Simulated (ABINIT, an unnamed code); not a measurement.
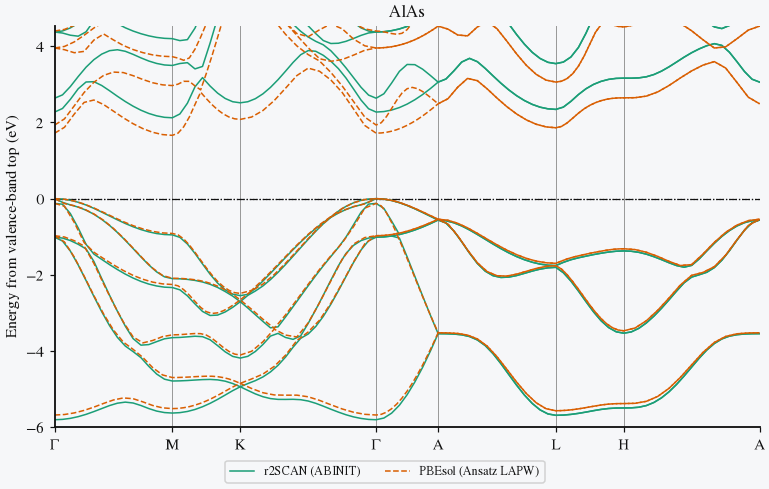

Band structures of wurtzite AlAs, space group P6_3mc, 4 atoms in the cell (a = 4.002 Å, c = 6.578 Å (hexagonal axes)), by two methods on the same cell. Each is counted from its own valence-band top.

**How do the methods compare?**

r2SCAN (ABINIT) gives a gap of 2.12 eV along the path and PBEsol (unnamed-code LAPW) gives a gap of 1.66 eV along the path.

Settings. r2SCAN (ABINIT): JTH PAW PBE v2.0, no spin polarisation, no spin-orbit coupling, 8×8×4 k mesh, 490 eV cutoff, Fermi-Dirac smearing of 0.05 eV (ABINIT). PBEsol (unnamed-code LAPW): all-electron LAPW, no spin polarisation, no spin-orbit coupling, 8×8×4 k mesh, Fermi-Dirac smearing of 0.05 eV (unnamed code).

The two runs differ in program as well. Spin-orbit coupling is left out, which matters for As. LDA, GGA and most meta-GGA functionals understate gaps. The usual form of AlAs is zincblende. r2SCAN (ABINIT): the PAW data sets were made with another functional.

Wall-clock times with 4 atoms in the input: PBEsol band structure in the unnamed code, 38 s on 2 threads, on Arm Neoverse V1. The times give a sense of scale. The hosts were shared, so the times are rough. The unnamed code was a development build.
